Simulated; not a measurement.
Read the following structure.

```
C
1.0
     2.51292    0.00000    0.00000
     0.00000    3.55381    0.00000
     0.00000    0.00000   25.28231
C
13
Direct
  0.50000 0.00000 0.35325
  0.00000 0.25000 0.35325
  0.00000 0.50000 0.40295
  0.50000 0.75000 0.40295
  0.50000 0.00000 0.45264
  0.00000 0.25000 0.45264
  0.00000 0.50085 0.50223
  0.50000 0.74984 0.50231
  0.50000 0.00315 0.55236
  0.00000 0.24398 0.55198
  0.00000 0.49410 0.59866
  0.50000 0.75966 0.60055
  0.00000 0.70386 0.64675
```

**Give a crystallographic description of this input.**

The element is carbon. The cell holds 13 atoms. With all contacts inside bonding distance counted, the coordination numbers are C 3 to 5 (mean 3.8).

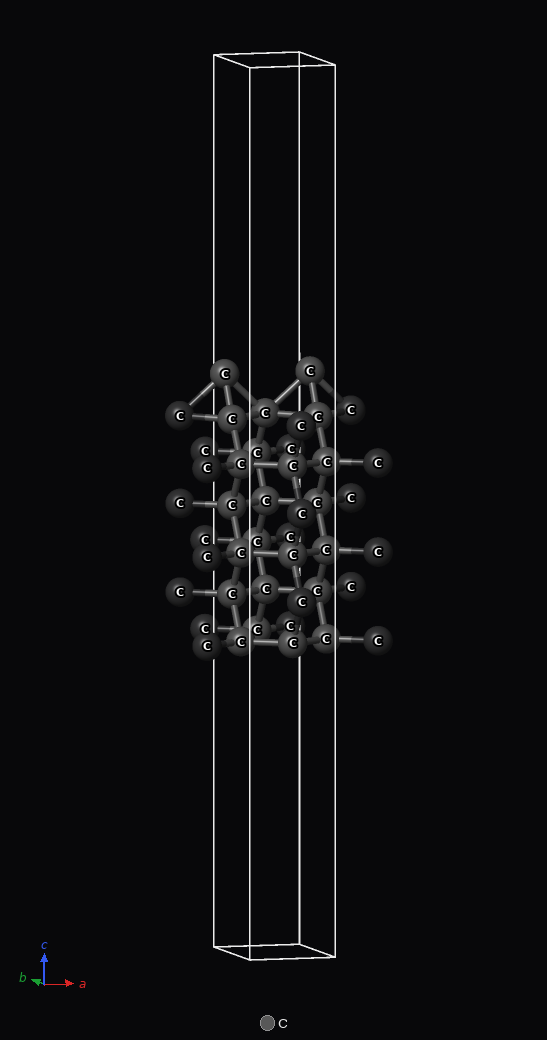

We look at a ball-and-stick model of the crystal slightly off an axis. The wireframe shows the simulation cell. Neighbours across the faces are drawn wherever a bond reaches them, in fainter colours.

Starting structure: a structure based on an entry of the Crystallography Open Database, from which, or from its relaxed cell, a slab was cut and an adsorbate added. The atoms were relaxed in a fixed cell with the program, DFT PBEsol, scalar-relativistic, plane waves, PAW, but for six held in place.

Some atoms or directions were held in place while the rest relaxed, and force components of up to 4.0 eV/Å remain.

Run time: the PBEsol relaxation behind this (13 atoms in its input) took 14 min on one thread of Arm Neoverse V2, with a peak memory of 0.7 GiB. The command was `dft run input.yaml --threads 1 --pin off --max-ram 2560MiB --backend cpu --events-out ev --progress --plain --runs-dir out`. The host was shared with other jobs. The program was a development build.
